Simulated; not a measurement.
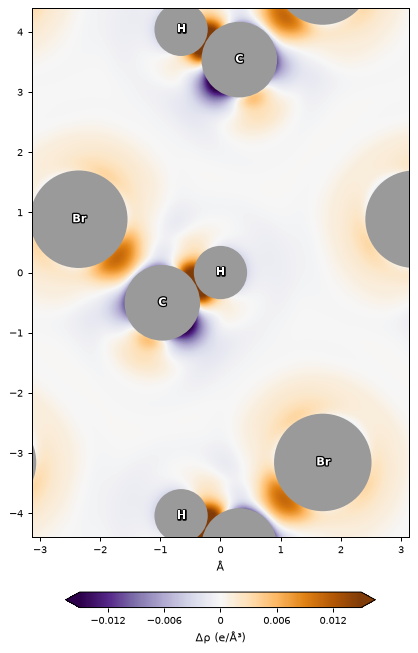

H₃CBr: difference of two self-consistent densities at the same geometry, ρ(r2SCAN) − ρ(PBE), on the (100) plane of the conventional cell. Grey discs cover the cores, where the PAW densities can't be compared. Cores are masked to 0.4 Å (H), 0.6 Å (C) and 0.8 Å (Br).

Space group Cmc2_1. The cell comes from a database of computed structures, not from a measurement.

Both runs: unnamed code, scalar-relativistic, plane waves and PAW, same cutoff, k-points and PAW files (made with PBE).

### What differs between the two levels of theory?

Against PBE, and outside the masked cores, the largest gain lies at the edge of the masked cores of H and C, and the largest loss lies at the edge of the masked core of C.
- At this volume the pressure is 0 GPa with PBE and −1 GPa with r2SCAN.
- The gap on the mesh is 4.55 eV with PBE and 5.03 eV with r2SCAN.

Run times: 120 s (r2SCAN) and 110 s (base cell), on 2 threads of Arm Neoverse N1 (shared host).
